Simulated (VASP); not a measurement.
System: zincblende BeS, space group F-43m, 2 atoms in the primitive cell; cubic a = 4.850 Å. Starting point: LDA, VASP PAW LDA potentials, release 64 (S_GW, Be_GW), no spin polarisation, no spin-orbit coupling, 6×6×6 k mesh, 500 eV cutoff, Gaussian smearing of 0.01 eV (VASP 6.6.1). Many-body step: G0W0 with GW iterations 1, cutoff of the response function 200 eV, frequency points 50 and empty bands 183.

In LDA the smallest gap over these k points is 2.90 eV, with direct gaps of 5.51 eV at Γ, 5.57 eV at X and 6.38 eV at L.

What does G0W0 give?

Answer. Over the k points that were corrected, the smallest gap goes from 2.90 eV in LDA (Γ to X) to 4.43 eV in G0W0 (Γ to X), a change of +1.53 eV (+53 %). Counted from the valence top, the lowest empty level moves by +1.75 eV at Γ, +1.53 eV at X and +1.61 eV at L; over the 16 points that were corrected the shifts run from +1.53 to +1.77 eV: a spread of 0.24 eV on a mean of 1.65 eV, so one scissor shift describes this level only roughly. At Γ two empty levels change order: the one that is lowest in LDA moves by +1.85 eV. The top filled level also moves against the valence top, by −0.10 eV at X. Down to 5.8 eV under the top, the filled levels drop by about 0.04 eV more for each eV of depth, so the valence band is stretched by about 4 %.

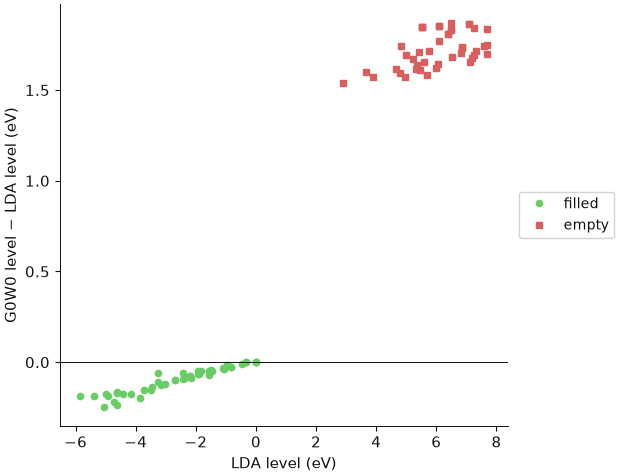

Change of each level from LDA to G0W0 against its LDA energy, both sets counted from their own valence top. Levels over 8 eV under the top or 5 eV above the conduction bottom aren't drawn.

```
k point  LDA direct gap (eV)  G0W0 direct gap (eV)
      Γ                 5.51                  7.26
      X                 5.57                  7.21
      L                 6.38                  8.04
```

Bands, screening cutoff and mesh are small and nothing is extrapolated, so the quasiparticle values aren't converged.

The VASP run behind this (2 atoms in its input) took 2.3 min on 4 MPI ranks of Intel Xeon Platinum 8559C (Emerald Rapids). The command was `mpirun -np 4 vasp_std > vasp.out`. The host was shared with other jobs, which can slow a run.
